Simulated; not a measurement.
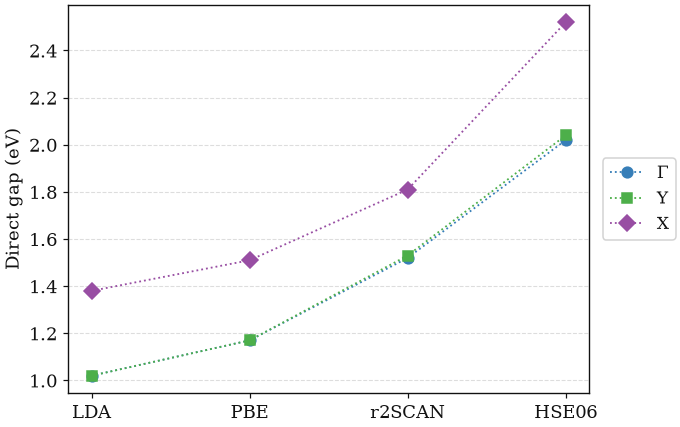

Direct gap at each named k point, by several methods on one cell of HfS₃, space group P2_1/m (No. 11), 8 atoms in the cell, relaxed with r2SCAN+rVV10; a = 5.10 Å, b = 3.60 Å, c = 8.98 Å, α = 90.00°, β = 97.43°, γ = 90.00°. All runs are without spin-orbit coupling and carry no moments. In reduced coordinates of the cell that was run, Y is (0, 0, 0.5) and X is (−0.5, 0, 0). The smallest gap is indirect or lies off these points.

| method | program | Γ (eV) | Y (eV) | X (eV) |
| --- | --- | --- | --- | --- |
| LDA | unnamed code | 1.02 | 1.02 | 1.38 |
| PBE | unnamed code | 1.17 | 1.17 | 1.51 |
| r2SCAN | unnamed code | 1.52 | 1.53 | 1.81 |
| HSE06 | unnamed code | 2.02 | 2.04 | 2.52 |

Q: What does PBE0 give? It was run as: PBE0, built-in PAW set, 4×4×2 k mesh, 420 eV cutoff, fixed occupations.

A: PBE0 keeps the long-range exact exchange that HSE06 screens off, so it lies above HSE06, here by 0.71 eV at Γ. PBE0 gives 2.73 eV at Γ, 2.75 eV at Y and 3.24 eV at X, which is +1.56 eV from PBE at Γ.

Q: Does PBE0 open these direct gaps by one amount over PBE?

A: The shifts are +1.56 eV at Γ, +1.58 eV at Y and +1.73 eV at X, and at points that aren't plotted +1.85 eV (Z), +1.86 eV (D), +1.73 eV (C), +1.89 eV (A) and +1.90 eV (E): over the named points that both runs hold, a spread of 0.34 eV on a mean of 1.76 eV, so one shift describes them only roughly.

Q: How do the methods rank at Γ?

A: From low to high: LDA 1.02, PBE 1.17, r2SCAN 1.52, HSE06 2.02, PBE0 2.73 eV.

Settings. LDA: built-in PAW set, 6×8×4 k mesh, 420 eV cutoff, fixed occupations. PBE: built-in PAW set, 6×8×4 k mesh, 420 eV cutoff, Fermi-Dirac smearing of 0.02 eV. r2SCAN: built-in PAW set, 6×8×4 k mesh, 500 eV cutoff, fixed occupations. HSE06: built-in PAW set, 4×4×2 k mesh, 420 eV cutoff, fixed occupations.

Spin-orbit coupling is left out, which matters for Hf. The cell comes from a database of computed structures, and whether it is the stable form of this composition wasn't checked. LDA, r2SCAN, HSE06 and PBE0: the PAW data sets were made with another functional. LDA, GGA and most meta-GGA functionals understate gaps. HSE06 and PBE0: the k mesh is coarse, so the values aren't converged, least of all with exact exchange. Over all k points computed the smallest gap is 0.91 eV in LDA, 1.09 eV in PBE, 1.45 eV in r2SCAN, 1.98 eV in HSE06 and 2.70 eV in PBE0, from the valence top at a point off the named ones to the conduction bottom at Y. In reduced coordinates of the cell that was run, Z is (0, 0.5, 0), D is (0, 0.5, 0.5), C is (−0.5, 0, 0.5), A is (−0.5, 0.5, 0) and E is (−0.5, 0.5, 0.5).

Wall-clock times with 8 atoms in the input: LDA single point, 24 s; PBE band structure, 35 s; r2SCAN single point, 52 s; PBE0 single point, 5.3 min; HSE06 single point, 6.2 min. They ran on 4 threads of AMD EPYC (Zen 3). Launch command: `dft run input.yaml --threads 4 --pin off --max-ram 7372MiB --backend cpu --events-out ev --progress --plain --runs-dir out`. This isn't a like-for-like benchmark. The hosts were shared, so the times are rough. The program was a development build.
